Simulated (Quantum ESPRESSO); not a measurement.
Band-structure run, with input and output: K2S (part 2 of 2)

K2S (Fm-3m, 3 atoms in the cell); Kohn-Sham DFT of a periodic cell, r2SCAN, SG15 PBE 1.2, no spin polarisation (Quantum ESPRESSO 7.5); cutoff 952.4 eV, 4×4×4 k-mesh, fermi-dirac of 0.05 eV. The structure derives from a Materials Project entry.

Geometry of the input (Å; fractional positions):
```
0.0000  3.7069  3.7069
3.7069  0.0000  3.7069
3.7069  3.7069  0.0000
K  0.2500  0.2500  0.2500
K  0.7500  0.7500  0.7500
S  0.0000  0.0000  0.0000
```

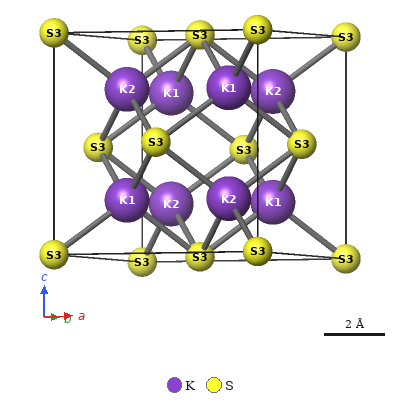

Fig. 1: The structure as given in the input (ball-and-stick view of the cell 4 times as large as that of the calculation, set on its symmetry axes, seen at an oblique angle; atoms are numbered from 1 in the order of the input).

Output, continued:
```
     iteration #  9     ecut=    70.00 Ry     beta= 0.50
     Davidson diagonalization with overlap
     ethr =  1.77E-10,  avg # of iterations =  1.9

     End of self-consistent calculation

          k = 0.0000 0.0000 0.0000 (  6855 PWs)   bands (ev):

   -28.2064 -28.1292 -10.8790 -10.8790 -10.8790 -10.6496 -10.6496 -10.6496
    -7.7755   2.1747   2.1747   2.1747   5.0553   8.3865   8.3865  10.3922
    10.3922  10.3922  11.4301

          k = 0.1768 0.1768-0.1768 (  6787 PWs)   bands (ev):

   -28.1946 -28.1400 -10.8707 -10.8495 -10.8495 -10.7333 -10.6871 -10.6871
    -7.6689   1.8936   2.2376   2.2376   6.0988   8.4548   8.4548   9.2956
    10.5879  10.7090  10.7091

          k =-0.3536-0.3536 0.3536 (  6778 PWs)   bands (ev):

   -28.1669 -28.1668 -10.8817 -10.7911 -10.7775 -10.7775 -10.7671 -10.7671
    -7.5710   1.7561   2.3010   2.3010   7.3087   7.9003   8.6504   8.6504
    10.6710  10.6710  10.7953

          k = 0.1768-0.1768 0.1768 (  6787 PWs)   bands (ev):

   -28.1946 -28.1400 -10.8707 -10.8495 -10.8495 -10.7333 -10.6871 -10.6871
    -7.6689   1.8936   2.2376   2.2376   6.0988   8.4548   8.4548   9.2956
    10.5879  10.7091  10.7091

          k = 0.3536 0.0000 0.0000 (  6811 PWs)   bands (ev):

   -28.1928 -28.1414 -10.9096 -10.9096 -10.8805 -10.7336 -10.6316 -10.6316
    -7.6396   1.8028   2.2717   2.2717   6.2896   7.8447   8.8843   9.5130
    10.3914  10.3914  10.6448

          k =-0.1768-0.5303 0.5303 (  6794 PWs)   bands (ev):

   -28.1757 -28.1575 -11.0113 -10.9017 -10.8899 -10.6708 -10.6591 -10.6382
    -7.5481   1.8098   2.1993   2.3317   6.5235   8.4587   8.8143   9.1970
    10.1210  10.3179  11.1544

          k = 0.0000-0.3536 0.3536 (  6793 PWs)   bands (ev):

   -28.1797 -28.1539 -10.9783 -10.8490 -10.7964 -10.7659 -10.7480 -10.6151
    -7.5756   1.8884   2.1434   2.2977   6.7164   8.1983   8.6334   9.4579
     9.9309  10.2498  11.0719

          k =-0.3536 0.3536-0.3536 (  6778 PWs)   bands (ev):

   -28.1669 -28.1668 -10.8817 -10.7911 -10.7775 -10.7775 -10.7671 -10.7671
    -7.5710   1.7561   2.3010   2.3010   7.3087   7.9003   8.6504   8.6504
    10.6710  10.6713  10.7953

          k =-0.1768 0.5303-0.5303 (  6794 PWs)   bands (ev):

   -28.1757 -28.1575 -11.0113 -10.9017 -10.8899 -10.6708 -10.6591 -10.6382
    -7.5481   1.8098   2.1993   2.3317   6.5235   8.4587   8.8143   9.1970
    10.1210  10.3180  11.1544

          k =-0.7071 0.0000 0.0000 (  6782 PWs)   bands (ev):

   -28.1792 -28.1536 -11.0902 -10.9398 -10.9398 -10.6137 -10.6137 -10.5834
    -7.5240   1.6480   2.3625   2.3625   6.0765   8.2757   9.5140   9.6549
    10.5113  10.5114  10.7794

          k =-0.1768 0.1768 0.1768 (  6787 PWs)   bands (ev):

   -28.1946 -28.1400 -10.8707 -10.8495 -10.8495 -10.7333 -10.6871 -10.6871
    -7.6689   1.8936   2.2376   2.2376   6.0988   8.4548   8.4548   9.2956
    10.5879  10.7091  10.7091

          k = 0.0000 0.3536 0.0000 (  6811 PWs)   bands (ev):

   -28.1928 -28.1414 -10.9096 -10.9096 -10.8805 -10.7336 -10.6316 -10.6316
    -7.6396   1.8028   2.2717   2.2717   6.2896   7.8447   8.8843   9.5130
    10.3914  10.3914  10.6448

          k =-0.5303-0.1768 0.5303 (  6794 PWs)   bands (ev):

   -28.1757 -28.1575 -11.0113 -10.9017 -10.8899 -10.6708 -10.6591 -10.6382
    -7.5481   1.8098   2.1993   2.3317   6.5235   8.4587   8.8143   9.1970
    10.1210  10.3180  11.1552

          k =-0.3536 0.0000 0.3536 (  6793 PWs)   bands (ev):

   -28.1797 -28.1539 -10.9783 -10.8490 -10.7964 -10.7659 -10.7480 -10.6151
    -7.5756   1.8884   2.1434   2.2977   6.7164   8.1983   8.6334   9.4579
     9.9309  10.2498  11.0720

          k = 0.0000 0.0000 0.3536 (  6811 PWs)   bands (ev):

   -28.1928 -28.1414 -10.9096 -10.9096 -10.8805 -10.7336 -10.6316 -10.6316
    -7.6396   1.8028   2.2717   2.2717   6.2896   7.8447   8.8843   9.5130
    10.3914  10.3914  10.6448

          k = 0.1768 0.1768 0.1768 (  6787 PWs)   bands (ev):

   -28.1946 -28.1400 -10.8707 -10.8495 -10.8495 -10.7333 -10.6871 -10.6871
    -7.6689   1.8936   2.2376   2.2376   6.0988   8.4548   8.4548   9.2956
    10.5879  10.7091  10.7093

          k =-0.3536-0.3536 0.7071 (  6793 PWs)   bands (ev):

   -28.1797 -28.1539 -10.9783 -10.8490 -10.7964 -10.7659 -10.7480 -10.6151
    -7.5756   1.8884   2.1434   2.2977   6.7164   8.1983   8.6334   9.4579
     9.9309  10.2498  11.0719

          k =-0.1768-0.1768 0.5303 (  6794 PWs)   bands (ev):

   -28.1757 -28.1575 -11.0113 -10.9017 -10.8899 -10.6708 -10.6591 -10.6382
    -7.5481   1.8098   2.1993   2.3317   6.5235   8.4587   8.8143   9.1970
    10.1210  10.3180  11.1544

          k =-0.5303 0.5303-0.1768 (  6794 PWs)   bands (ev):

   -28.1757 -28.1575 -11.0113 -10.9017 -10.8899 -10.6708 -10.6591 -10.6382
    -7.5481   1.8098   2.1993   2.3317   6.5235   8.4587   8.8143   9.1970
    10.1210  10.3180  11.1550

          k =-0.3536 0.7071-0.3536 (  6793 PWs)   bands (ev):

   -28.1797 -28.1539 -10.9783 -10.8490 -10.7964 -10.7659 -10.7480 -10.6151
    -7.5756   1.8884   2.1434   2.2977   6.7164   8.1983   8.6334   9.4579
     9.9309  10.2498  11.0719

          k =-0.8839 0.1768 0.1768 (  6794 PWs)   bands (ev):

   -28.1757 -28.1575 -11.0113 -10.9017 -10.8899 -10.6708 -10.6591 -10.6382
    -7.5481   1.8098   2.1993   2.3317   6.5235   8.4587   8.8143   9.1970
    10.1210  10.3179  11.1557

          k =-0.7071 0.3536 0.0000 (  6796 PWs)   bands (ev):

   -28.1664 -28.1664 -11.0659 -10.9658 -10.7800 -10.7800 -10.5999 -10.5973
    -7.5219   1.9983   1.9983   2.3455   6.2981   8.7258   8.7258   9.5514
    10.2851  10.2851  10.8688

          k =-0.3536 0.3536 0.0000 (  6793 PWs)   bands (ev):

   -28.1797 -28.1539 -10.9783 -10.8490 -10.7964 -10.7659 -10.7480 -10.6151
    -7.5756   1.8884   2.1434   2.2977   6.7164   8.1983   8.6334   9.4579
     9.9309  10.2498  11.0721

          k =-0.1768 0.5303-0.1768 (  6794 PWs)   bands (ev):

   -28.1757 -28.1575 -11.0113 -10.9017 -10.8899 -10.6708 -10.6591 -10.6382
    -7.5481   1.8098   2.1993   2.3317   6.5235   8.4587   8.8143   9.1970
    10.1210  10.3180  11.1546

          k =-0.7071 0.0000 0.3536 (  6796 PWs)   bands (ev):

   -28.1664 -28.1664 -11.0659 -10.9658 -10.7800 -10.7800 -10.5999 -10.5973
    -7.5219   1.9983   1.9983   2.3455   6.2981   8.7258   8.7258   9.5514
    10.2851  10.2851  10.8688

          k =-0.5303 0.1768 0.1768 (  6794 PWs)   bands (ev):

   -28.1757 -28.1575 -11.0113 -10.9017 -10.8899 -10.6708 -10.6591 -10.6382
    -7.5481   1.8098   2.1993   2.3317   6.5235   8.4587   8.8143   9.1970
    10.1210  10.3180  11.1549

          k = 0.3536-0.3536-0.3536 (  6778 PWs)   bands (ev):

   -28.1669 -28.1668 -10.8817 -10.7911 -10.7775 -10.7775 -10.7671 -10.7671
    -7.5710   1.7561   2.3010   2.3010   7.3087   7.9003   8.6504   8.6504
    10.6710  10.6712  10.7953

          k = 0.5303-0.1768-0.5303 (  6794 PWs)   bands (ev):

   -28.1757 -28.1575 -11.0113 -10.9017 -10.8899 -10.6708 -10.6591 -10.6382
    -7.5481   1.8098   2.1993   2.3317   6.5235   8.4587   8.8143   9.1970
    10.1210  10.3180  11.1549

          k = 0.0000-0.7071 0.0000 (  6782 PWs)   bands (ev):

   -28.1792 -28.1536 -11.0902 -10.9398 -10.9398 -10.6137 -10.6137 -10.5834
    -7.5240   1.6480   2.3625   2.3625   6.0765   8.2757   9.5140   9.6549
    10.5114  10.5114  10.7794

          k = 0.5303-0.5303-0.1768 (  6794 PWs)   bands (ev):

   -28.1757 -28.1575 -11.0113 -10.9017 -10.8899 -10.6708 -10.6591 -10.6382
    -7.5481   1.8098   2.1993   2.3317   6.5235   8.4587   8.8143   9.1970
    10.1210  10.3179  11.1545

          k = 0.7071-0.3536-0.3536 (  6793 PWs)   bands (ev):

   -28.1797 -28.1539 -10.9783 -10.8490 -10.7964 -10.7659 -10.7480 -10.6151
    -7.5756   1.8884   2.1434   2.2977   6.7164   8.1983   8.6334   9.4579
     9.9309  10.2498  11.0724

          k = 0.1768-0.8839 0.1768 (  6794 PWs)   bands (ev):

   -28.1757 -28.1575 -11.0113 -10.9017 -10.8899 -10.6708 -10.6591 -10.6382
    -7.5481   1.8098   2.1993   2.3317   6.5235   8.4587   8.8143   9.1970
    10.1210  10.3180  11.1547

          k = 0.3536-0.7071 0.0000 (  6796 PWs)   bands (ev):

   -28.1664 -28.1664 -11.0659 -10.9658 -10.7800 -10.7800 -10.5999 -10.5973
    -7.5219   1.9983   1.9983   2.3455   6.2981   8.7258   8.7258   9.5514
    10.2851  10.2851  10.8689

          k = 0.0000 0.0000-0.7071 (  6782 PWs)   bands (ev):

   -28.1792 -28.1536 -11.0902 -10.9398 -10.9398 -10.6137 -10.6137 -10.5834
    -7.5240   1.6480   2.3625   2.3625   6.0765   8.2757   9.5140   9.6549
    10.5113  10.5113  10.7791

          k = 0.1768 0.1768-0.8839 (  6794 PWs)   bands (ev):

   -28.1757 -28.1575 -11.0113 -10.9017 -10.8899 -10.6708 -10.6591 -10.6382
    -7.5481   1.8098   2.1993   2.3317   6.5235   8.4587   8.8143   9.1970
    10.1210  10.3180  11.1546

          k =-0.3536-0.3536-0.3536 (  6778 PWs)   bands (ev):

   -28.1669 -28.1668 -10.8817 -10.7911 -10.7775 -10.7775 -10.7671 -10.7671
    -7.5710   1.7561   2.3010   2.3010   7.3087   7.9003   8.6504   8.6504
    10.6710  10.6716  10.7953

     the Fermi energy is     3.6758 ev

!    total energy              =    -134.50361637 Ry
     estimated scf accuracy    <          1.1E-09 Ry
     smearing contrib. (-TS)   =      -0.00000000 Ry
     internal energy E=F+TS    =    -134.50361637 Ry

     The total energy is F=E-TS. E is the sum of the following terms:
     one-electron contribution =     -57.14499042 Ry
     hartree contribution      =      34.54438922 Ry
     xc contribution           =     -22.14287427 Ry
     ewald contribution        =     -89.76014090 Ry

     convergence has been achieved in   9 iterations

     Forces acting on atoms (cartesian axes, Ry/au):

     atom    1 type  1   force =    -0.00000147    0.00000072    0.00000541
     atom    2 type  1   force =     0.00000031    0.00000288   -0.00000450
     atom    3 type  2   force =     0.00000116   -0.00000359   -0.00000091

     Total force =     0.000009     Total SCF correction =     0.000007
     SCF correction compared to forces is large: reduce conv_thr to get better values

     Computing stress (Cartesian axis) and pressure

          total   stress  (Ry/bohr**3)                   (kbar)     P=       -1.03
  -0.00000698   0.00000000  -0.00000000           -1.03        0.00       -0.00
   0.00000000  -0.00000698   0.00000000            0.00       -1.03        0.00
  -0.00000000   0.00000000  -0.00000698           -0.00        0.00       -1.03

=------------------------------------------------------------------------------=
   JOB DONE.
=------------------------------------------------------------------------------=
```

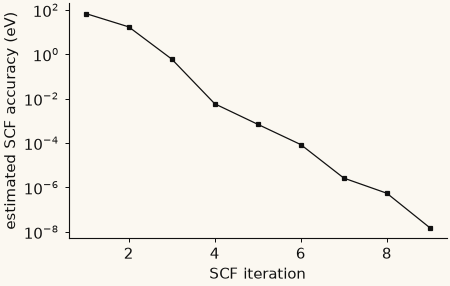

Fig. 2: Convergence of the self-consistent field: estimated SCF accuracy against the iteration. The field takes 9 iterations in all.

Summary:

| quantity | value |
| --- | --- |
| outcome | converged |
| space group (tolerance 0.01 Å) | Fm-3m (225) |
| electrons treated | 24 |
| free energy | −1830.0149 eV |
| Fermi energy of the self-consistent step | 3.676 eV |
| gap on the k-point mesh | 2.69 eV |
| gap on the band path | 2.69 eV |
| pressure | −0.10 GPa |
| largest force (length of the vector) | under 0.001 eV/Å |
| wall time | 7.3 min (CPU time 15 min) |
| peak memory | 0.32 GiB |

Further notes kept with the run: potentials made for another functional. Notes on the run: SCF correction compared to forces is large; eigenvalues not converged. Points of doubt noted for this run: potentials made for another functional.

Hardware: 2 MPI ranks of AMD EPYC 7R43 (Zen 3). The host was shared with other jobs.
